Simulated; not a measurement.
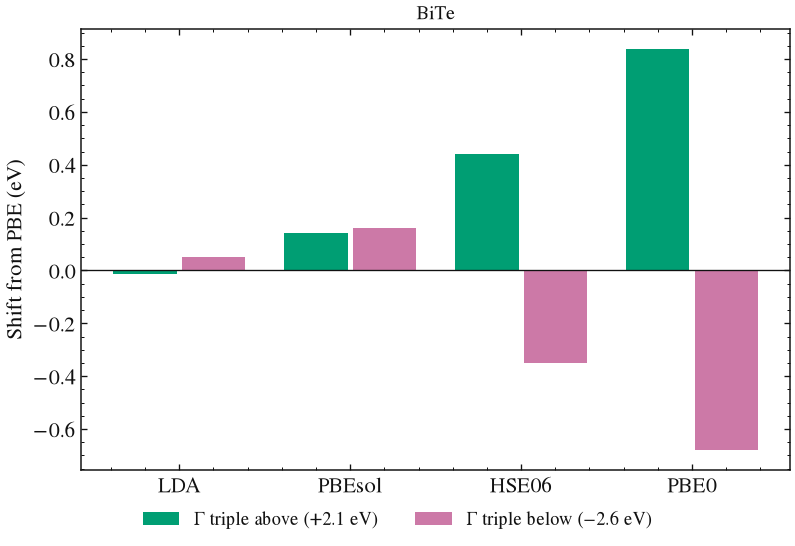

Levels near the Fermi level of rocksalt BiTe, space group Fm-3m (No. 225), 2 atoms in the primitive cell (cubic a = 6.470 Å), a metal, by five methods on one cell, as shifts from PBE. Each level is counted from the Fermi level of its run and named by k point, degeneracy (spin aside) and side; the legend gives its PBE energy.

> Which method departs most from PBE, and how?

PBE0: it moves Γ triple above by +0.84 eV and Γ triple below by −0.68 eV. Exact exchange pushes filled levels down from the Fermi level and so widens the occupied bands.

| method | Γ triple above (eV) | Γ triple below (eV) |
| --- | --- | --- |
| LDA | 2.10 | −2.53 |
| PBE | 2.12 | −2.58 |
| PBEsol | 2.26 | −2.42 |
| HSE06 | 2.56 | −2.93 |
| PBE0 | 2.96 | −3.26 |

Settings. LDA: built-in PAW, 7×7×7 k mesh, 420 eV cutoff, Fermi-Dirac smearing of 0.05 eV. PBE: built-in PAW, 7×7×7 k mesh, 420 eV cutoff, Fermi-Dirac smearing of 0.05 eV. PBEsol: built-in PAW, 6×6×6 k mesh in the self-consistent step, 420 eV cutoff, Fermi-Dirac smearing of 0.05 eV. HSE06: built-in PAW, 6×6×6 k mesh, 420 eV cutoff, Fermi-Dirac smearing of 0.05 eV. PBE0: built-in PAW, 6×6×6 k mesh, 420 eV cutoff, Fermi-Dirac smearing of 0.05 eV. No run carries moments or holds spin-orbit coupling.

Spin-orbit coupling is left out, which matters for Bi and Te. LDA, PBEsol, HSE06 and PBE0: the PAW data sets were made with another functional. PBEsol and HSE06: the k mesh is thin for a metal, so its Fermi level is uncertain by some hundredths of an eV. PBE0: unscreened exact exchange wrongly thins out the states at the Fermi level of a metal. The meshes or smearings differ, which moves the Fermi levels by some hundredths of an eV or more.

Time and hardware: 5 timed runs behind this (inputs of 2 atoms) needed 1.1 to 96 s of wall time each (median 2.3 s), on 2 threads of various AMD EPYC and Arm Neoverse processors, plus one NVIDIA H100 GPU for 2 of the runs. For example: PBE single point, 1.1 s on 2 threads; LDA single point, 2.3 s on 2 threads; PBE0 single point, 66 s on one NVIDIA H100 GPU, with 2 threads; HSE06 band structure, 96 s on one NVIDIA H100 GPU, with 2 threads. The times give a sense of scale, and aren't a controlled comparison. The hosts were shared, and the program was a development build.
